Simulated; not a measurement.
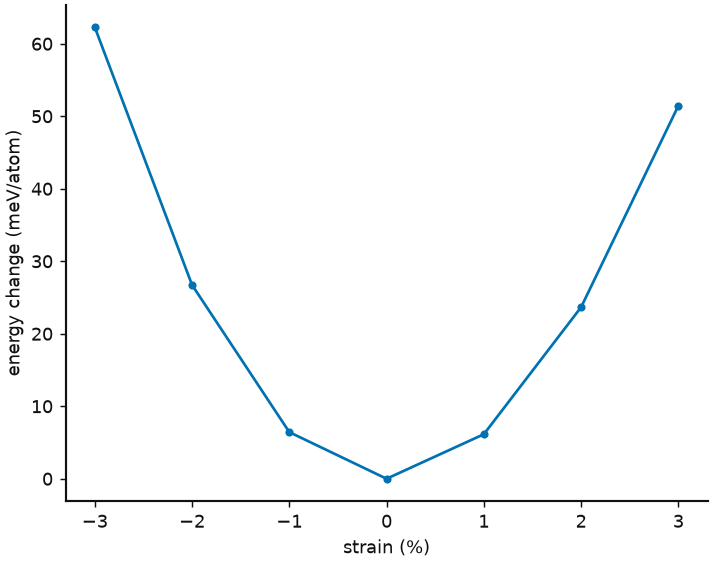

Plotted: energy change against strain for Ti₂O, space group P-3m1 (No. 164).

Structure:
```yaml
crystal:
  lattice:
    - [2.97900, 0.00000, 0.00000]
    - [-1.48950, 2.57989, 0.00000]
    - [0.00000, 0.00000, 4.80502]
  atoms:
    - { symbol: Ti, position: [0.66667, 0.33333, 0.26616] }
    - { symbol: Ti, position: [0.33333, 0.66667, 0.73384] }
    - { symbol: O, position: [0.00000, 0.00000, 0.00000] }
```

How it was computed, with an electronic-structure code: energy, stress and cell of a relaxed crystal along a series of strains, atoms and what the cell freedom names relaxed within the symmetry; stress is positive in compression; plane waves with PAW datasets, Γ-centred k mesh; energies extrapolated to zero smearing. Level: PBE, no spin polarisation.

```csv
setting,value
wave cutoff,420 eV
k mesh,18×18×10
occupations,Gaussian
smearing width,0.1 eV
strain kind,isotropic
cell freedom,"cell held, all vectors scaled"
```

From this curve and the settings, what does the calculation give for the stress zz and stress xx at the same points?

The stress zz falls from 21.17 GPa at strain −3 % to −13.89 GPa at 3 %, and changes sign near 0 %. The stress xx falls from 19.66 GPa at strain −3 % to −13.02 GPa at 3 %, and changes sign near 0 %.

| strain (%) | stress zz (GPa) | stress xx (GPa) |
| --- | --- | --- |
| −3 | 21.17 | 19.66 |
| −2 | 13.16 | 12.21 |
| −1 | 6.15 | 5.68 |
| 0 | 0.02 | −0.02 |
| 1 | −5.30 | −5.00 |
| 2 | −9.91 | −9.30 |
| 3 | −13.89 | −13.02 |

Caveats: no spin polarisation, a magnetic state may lie lower.

Wall times with 3 atoms in the input: PBE single point, 11 s; PBE relaxation (6 runs), 31 to 36 s each. They ran on one thread (processor not recorded). Each time covers all that its run computed. The program was a development build.
